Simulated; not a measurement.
## Two runs on SiC

System: SiC (F-43m, 2 atoms in the cell).
Method of run 1: DFT PBEsol, scalar-relativistic, plane waves, PAW, no spin polarisation.

The structure derives from an entry of the Crystallography Open Database. Text and figures count atoms from 1; the logs count them from 0 in places.

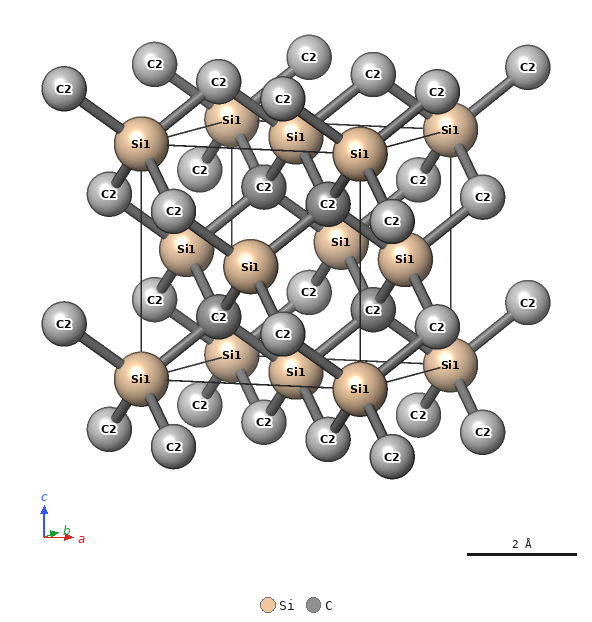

The input geometry (ball-and-stick view of the cell 4 times as large as that of the calculation, set on its symmetry axes, seen slightly off an axis; neighbours outside the cell are drawn fainter; atoms are numbered from 1 in the order of the input). An atom can appear more than once, as a periodic image. Near neighbours in the periodic cell (some may lie outside the picture): Si has 4 C at 1.88 Å; C has 4 Si at 1.88 Å.

## Input file, run 1
```yaml
crystal:
  lattice:
    - [0.0, 2.174, 2.174]
    - [2.174, 0.0, 2.174]
    - [2.174, 2.174, 0.0]
  atoms:
    - { symbol: Si, position: [0.0, 0.0, 0.0] }
    - { symbol: C, position: [0.75, 0.75, 0.75] }
basis:
  ecutwfc: 420
kpoints:
  mp_grid: { grid: [12, 12, 12] }
hamiltonian:
  xc: pbesol
scf:
  occupations: { method: gaussian, width: 0.02 }
output:
  forces: true
  stress: true
  eigenvalues: true
  write_density: true
  write_potential: true
  elf: true
  volumetric_format: npy
relax:
  adjacent_minimum: "off"
  f_tol: 0.005
  max_steps: 80
  cell: { stress_tol: 0.05 }
```

Launched with:
```bash
dft run input.yaml --threads 4 --pin off --max-ram 10240MiB --backend cpu --events-out ev --progress --plain --runs-dir out
```

Hardware: 4 threads of Intel Xeon @ 2.50GHz (Skylake/Cascade Lake), 189 GiB of memory available, shared host.

## Output, shortened to warnings, some set-up lines, iterations and results (run 1)
```
Basis set: ecut = 420 eV, 411 PW (Γ), exchange–correlation on 48×48×48 points (8 copies of the dense FFT grid, shifted against one another)
Symmetry: 24 space group operations
k-points: 72 of 1728 (time reversal used)
Initial density: superposition of atomic densities (neutral atoms: chi_scale 0, normalization atom), corrected by the library's trained network
[...]
SCF iter   1: F=—  HF=-868.710425 eV  |F-HF|=—  |Δ(HF+E_count)|=         —  Δρ=8.20e-3  dr2=1.66e-2  ethr=1.77e-3  ⟨swp⟩=6.1  Hψ=4873  notcnv=0
SCF iter   2: F=—  HF=-868.705893 eV  |F-HF|=—  |Δ(HF+E_count)|=   4.53e-3  Δρ=2.38e-3  dr2=9.49e-4  ethr=2.07e-4  ⟨swp⟩=2.5  Hψ=1549  notcnv=0
SCF iter   3: F=—  HF=-868.705631 eV  |F-HF|=—  |Δ(HF+E_count)|=   2.62e-4  Δρ=7.38e-4  dr2=7.01e-5  ethr=1.19e-5  ⟨swp⟩=2.5  Hψ=1083  notcnv=0
SCF iter   4: F=—  HF=-868.705631 eV  |F-HF|=—  |Δ(HF+E_count)|=   8.24e-7  Δρ=1.02e-4  dr2=9.33e-7  ethr=8.77e-7  ⟨swp⟩=2.0  Hψ=864  notcnv=0
SCF iter   5: F=-868.705632 eV  HF=-868.705632 eV  |F-HF|=5.61e-9  |Δ(HF+E_count)|=   6.27e-7  Δρ=7.69e-6  dr2=1.09e-8  ethr=1.17e-8  ⟨swp⟩=2.1  Hψ=833  notcnv=0
[... 16 lines ...]
SCF iter   2: F=—  HF=-868.706153 eV  |F-HF|=—  |Δ(HF+E_count)|=   1.76e-6  Δρ=1.25e-5  dr2=5.86e-9  ethr=3.32e-10  ⟨swp⟩=2.3  Hψ=837  notcnv=0
SCF iter   3: F=—  HF=-868.706153 eV  |F-HF|=—  |Δ(HF+E_count)|=   6.93e-9  Δρ=2.92e-6  dr2=9.61e-10  ethr=7.33e-11  ⟨swp⟩=2.0  Hψ=864  notcnv=0
SCF iter   4: F=-868.706153 eV  HF=-868.706153 eV  |F-HF|=5.23e-12  |Δ(HF+E_count)|=  3.54e-11  Δρ=2.99e-7  dr2=5.00e-12  ethr=1.00e-12  ⟨swp⟩=4.1  Hψ=2557  notcnv=0
SCF 4 converged in 4 iterations: F = -868.706153 eV  dr2 = 5.00e-12
relax step   4: F+E_penalty+E_count = -868.70615291 eV  Δ(F+E_penalty+E_count) = -2.276e-4 eV  max|allowed force component| = 5.551e-17 eV/Å  Δτ_max = 0.0000 Å  P = +0.024 …
basis re-selected at this cell: Δ(F+E_penalty+E_count) = -2.276e-4 eV, ΔP = +0.019 GPa vs the last step (what re-selecting the basis moved, of the pressure what is left beyond the Pulay correction that the steps carried, after the strain that the cell walked since its last selection, with what the …
SCF converged after 4 iterations
Free energy (F): -868.706153 eV
Harris-Foulkes:  -868.706153 eV  (|F-HF|=5.23e-12)
Internal energy: -868.706153 eV  (E = F + TS)
E sigma→0 (E₀):  -868.706153 eV
Fermi energy:    10.051348 eV
--- Per-component energies (eV) ---
  E_band       = 28.144780
  E_kinetic    = 135.299817
  E_local      = -103.733552  (includes V_loc(G=0)·N_el)
  E_nonlocal   = 51.991977
  E_hartree    = 31.525408
  E_xc         = -104.625661
  E_vxc        = -109.155344  (∫ρ·V_xc dr)
  E_paw        = -594.345121  (= ΣΔE_a)
  E_vpaw       = -9.308957  (= ΣTr[D̂ρ^β])
  E_aug_tail   = 0.000015  (compensation charges beyond the density's cutoff)
  E_ewald      = -284.871697
  E_core_change = 0.052661  (= ΣΔE_core)
  E_smearing   = -0.000000  (= −TS)
  E_closure    = -0.000000  (closes the sum)
  Σ components = -868.706153   (vs F -868.706153, Δ=0.00e0)
--- Forces (eV/Å), atoms counted from 1 ---
  atom   1  Si    -0.00000000     0.00000000     0.00000000
  atom   2  C      0.00000000     0.00000000    -0.00000000
  max |Σ_I F_I| component: 4.63e-17 eV/Å
--- Stress (GPa, compression-positive) ---
        0.024458      -0.000000      -0.000000
       -0.000000       0.024458       0.000000
       -0.000000       0.000000       0.024458
  P = ⅓ Tr σ = 0.0245 GPa (0.245 kbar)
--- Relaxed structure (3 steps of the walk, 3 accepted, 1 SCFs on fresh bases) ---
  F+E_penalty+E_count = -868.70615291 eV   max|allowed force component| = 5.551e-17 eV/Å   (the final SCF, on the basis selected at the relaxed cell)
  cell:  # Å, volume = 20.6728 Å³
    - [-1.4569579406560818e-34, 2.1783275175410703, 2.1783275175410703]
    - [2.1783275175410703, 1.3319620954741128e-33, 2.1783275175410703]
    - [2.1783275175410703, 2.1783275175410703, 1.579565330197633e-33]
  atoms:
    - { symbol: Si, position: [3.2298158182666956e-34, -5.352266213127667e-35, -4.484829964793183e-34] }
    - { symbol: C, position: [0.75, 0.75, 0.75] }
```

For run 2 the input was changed thus:
```diff
+  pseudopotentials: { kind: paw_fr }
-  write_density: true
-  write_potential: true
-  elf: true
-  volumetric_format: npy
+magnetization:
+  noncollinear: true
+  spin_orbit: true
```

How does run 2 compare with run 1?

Spin–orbit coupling is switched on. The total energies belong to different models, so their difference says nothing on which is more stable or more accurate. The SCF takes 19 iterations over all geometry steps against 18. On the same kind of shared host run 2 took about 2.6 times as long. The two runs start from different initial densities, which also moves the count.

## Output, shortened to warnings, some set-up lines, iterations and results (run 2)
```
Basis set: ecut = 420 eV, 411 PW (Γ), exchange–correlation on 48×48×48 points (8 copies of the dense FFT grid, shifted against one another)
Symmetry: 24 space group operations + 24 with time reversal
k-points: 72 of 1728 (time reversal used)
Initial density: superposition of atomic densities (chi_scale 0.1, normalization cell, long waves kept (reshape's long-wave potential 0.00 eV rms))
[...]
SCF iter   1: F=—  HF=-870.120101 eV  |F-HF|=—  |Δ(HF+E_count)|=         —  Δρ=1.36e-1  dr2=4.57e0  dr2_m=0.00e0 (ungated)  ethr=3.10e-3  |M|=0.00e0 ∫|m|=0.00e0 μB  …
SCF iter   2: F=—  HF=-868.849107 eV  |F-HF|=—  |Δ(HF+E_count)|=    1.27e0  Δρ=5.27e-2  dr2=5.47e-1  dr2_m=0.00e0 (ungated)  ethr=3.10e-3  |M|=0.00e0 ∫|m|=0.00e0 μB  …
SCF iter   3: F=—  HF=-868.713990 eV  |F-HF|=—  |Δ(HF+E_count)|=   1.35e-1  Δρ=2.23e-2  dr2=5.14e-2  dr2_m=0.00e0 (ungated)  ethr=3.10e-3  |M|=0.00e0 ∫|m|=0.00e0 μB  …
SCF iter   4: F=—  HF=-868.707978 eV  |F-HF|=—  |Δ(HF+E_count)|=   6.01e-3  Δρ=1.52e-3  dr2=2.39e-4  dr2_m=0.00e0 (ungated)  ethr=6.43e-4  |M|=0.00e0 ∫|m|=0.00e0 μB  …
SCF iter   5: F=—  HF=-868.708088 eV  |F-HF|=—  |Δ(HF+E_count)|=   1.10e-4  Δρ=2.35e-4  dr2=4.27e-6  dr2_m=0.00e0 (ungated)  ethr=2.99e-6  |M|=0.00e0 ∫|m|=0.00e0 μB  …
[... 17 lines ...]
SCF iter   2: F=—  HF=-868.708612 eV  |F-HF|=—  |Δ(HF+E_count)|=   7.87e-8  Δρ=1.76e-5  dr2=1.03e-8  dr2_m=0.00e0 (ungated)  ethr=2.94e-10  |M|=0.00e0 ∫|m|=0.00e0 μB  …
SCF iter   3: F=—  HF=-868.708612 eV  |F-HF|=—  |Δ(HF+E_count)|=   1.27e-8  Δρ=2.30e-6  dr2=3.09e-10  dr2_m=0.00e0 (ungated)  ethr=1.28e-10  |M|=0.00e0 ∫|m|=0.00e0 μB  …
SCF iter   4: F=-868.708612 eV  HF=-868.708612 eV  |F-HF|=6.82e-12  |Δ(HF+E_count)|=  1.94e-10  Δρ=3.18e-7  dr2=7.02e-12  dr2_m=0.00e0 (ungated)  ethr=1.00e-12  |M|=0.00e0 …
SCF 4 converged in 4 iterations: F = -868.708612 eV  dr2 = 7.02e-12
relax step   4: F+E_penalty+E_count = -868.70861175 eV  Δ(F+E_penalty+E_count) = -2.277e-4 eV  max|allowed force component| = 1.087e-16 eV/Å  Δτ_max = 0.0000 Å  P = +0.025 …
basis re-selected at this cell: Δ(F+E_penalty+E_count) = -2.277e-4 eV, ΔP = +0.019 GPa vs the last step (what re-selecting the basis moved, of the pressure what is left beyond the Pulay correction that the steps carried, after the strain that the cell walked since its last selection, with what the …
SCF converged after 4 iterations
Magnetization: |M| = 0.0000 μB,  M = (+0.0000, +0.0000, +0.0000) μB
Absolute magnetization: 0.0000 μB (∫|m|)
  site 0: m = (+0.0000, +0.0000, +0.0000) μB, |m| = 0.0000 μB  (R = 0.78 Å)
  site 1: m = (+0.0000, +0.0000, +0.0000) μB, |m| = 0.0000 μB  (R = 0.78 Å)
Free energy (F): -868.708612 eV
Harris-Foulkes:  -868.708612 eV  (|F-HF|=6.82e-12)
Internal energy: -868.708612 eV  (E = F + TS)
E sigma→0 (E₀):  -868.708612 eV
Fermi energy:    10.053626 eV
--- Per-component energies (eV) ---
  E_band       = 28.144846
  E_kinetic    = 135.300180
  E_local      = -103.734240  (includes V_loc(G=0)·N_el)
  E_nonlocal   = 51.996718
  E_hartree    = 31.525314
  E_xc         = -104.623470
  E_vxc        = -109.155223  (∫ρ·V_xc dr)
  E_paw        = -594.353753  (= ΣΔE_a)
  E_vpaw       = -9.313250  (= ΣTr[D̂ρ^β])
  E_aug_tail   = 0.000014  (compensation charges beyond the density's cutoff)
  E_ewald      = -284.872083
  E_core_change = 0.052707  (= ΣΔE_core)
  E_smearing   = -0.000000  (= −TS)
  E_closure    = 0.000000  (closes the sum)
  Σ components = -868.708612   (vs F -868.708612, Δ=0.00e0)
--- Forces (eV/Å), atoms counted from 1 ---
  atom   1  Si    -0.00000000     0.00000000     0.00000000
  atom   2  C      0.00000000    -0.00000000    -0.00000000
  max |Σ_I F_I| component: 6.94e-17 eV/Å
--- Stress (GPa, compression-positive) ---
        0.024614       0.000000      -0.000000
       -0.000000       0.024614       0.000000
       -0.000000       0.000000       0.024614
  P = ⅓ Tr σ = 0.0246 GPa (0.246 kbar)
--- Relaxed structure (3 steps of the walk, 3 accepted, 1 SCFs on fresh bases) ---
  F+E_penalty+E_count = -868.70861175 eV   max|allowed force component| = 1.087e-16 eV/Å   (the final SCF, on the basis selected at the relaxed cell)
  cell:  # Å, volume = 20.6727 Å³
    - [-3.1846075205597437e-34, 2.17832456813673, 2.17832456813673]
    - [2.17832456813673, 1.7196880611022615e-33, 2.17832456813673]
    - [2.17832456813673, 2.17832456813673, 2.038148813158237e-34]
  atoms:
[...]
```

## The two runs side by side

| quantity | run 1 | run 2 |
| --- | --- | --- |
| outcome | converged | converged |
| free energy per atom (eV) | −434.3531 | −434.3543 |
| gap on the mesh (eV) | 1.24 | 1.24 |
| pressure (GPa) | 0.02 | 0.02 |
| largest force (eV/Å) | 0.000 | 0.000 |
| SCF iterations | 18 | 19 |
| irreducible k-points | 72 | 72 |
| net moment of the cell (μB) | – | 0.00 |
| absolute moment of the cell (μB) | – | 0.00 |
| wall time (shared host) | 6.5 s | 17 s |
